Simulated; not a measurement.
Given this structure:

```cif
data_structure
_symmetry_space_group_name_H-M 'P 4/m m m'
_symmetry_Int_Tables_number 123
_cell_length_a 3.0933
_cell_length_b 3.0933
_cell_length_c 6.2143
_cell_angle_alpha 90.000
_cell_angle_beta 90.000
_cell_angle_gamma 90.000
_cell_volume 59.46
loop_
_atom_site_label
_atom_site_type_symbol
_atom_site_symmetry_multiplicity
_atom_site_Wyckoff_symbol
_atom_site_fract_x
_atom_site_fract_y
_atom_site_fract_z
_atom_site_occupancy
In1 In 1 a 0.00000 0.00000 0.00000 1
Sb1 Sb 1 b 0.00000 0.00000 0.50000 1
```

Question: Characterise the structure given above.

Answer: It has the composition InSb. The lattice is primitive tetragonal and the space group P4/mmm (No. 123). Cell content 1 In, 1 Sb; Z = 1. Each In atom has four In and two Sb in an octahedral arrangement (3.09 Å to In, 3.11 Å to Sb) around it. The Sb atoms are each bonded to four Sb and two In in an octahedral arrangement (3.09 Å to Sb, 3.11 Å to In). The bonds build a three-dimensional framework.

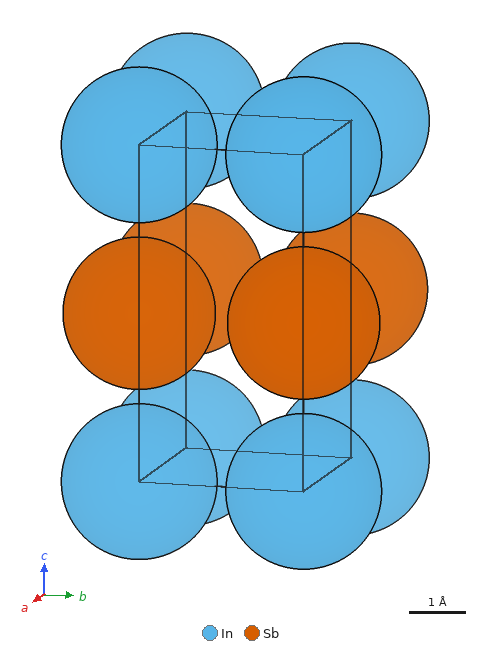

The image is a space-filling drawing of a crystal, viewed slightly off an axis. The parallelepiped is the conventional unit cell. Colours: indium blue, antimony orange.

The initial geometry was a structure as deposited in the Crystallography Open Database. Earlier steps of the study may have refined or changed the cell and positions. An electronic-structure calculation with the program was run on it.

The PBE single point behind this (2 atoms in its input) needed 29 s (wall time) on one thread of Intel Xeon 6975P-C (Granite Rapids), with a peak memory of 0.72 GiB. Command: `dft run input.yaml --threads 1 --pin off --max-ram 2560MiB --backend cpu --events-out ev --progress --plain --runs-dir out`. The host was shared, so the time is rough. The program was a development build.
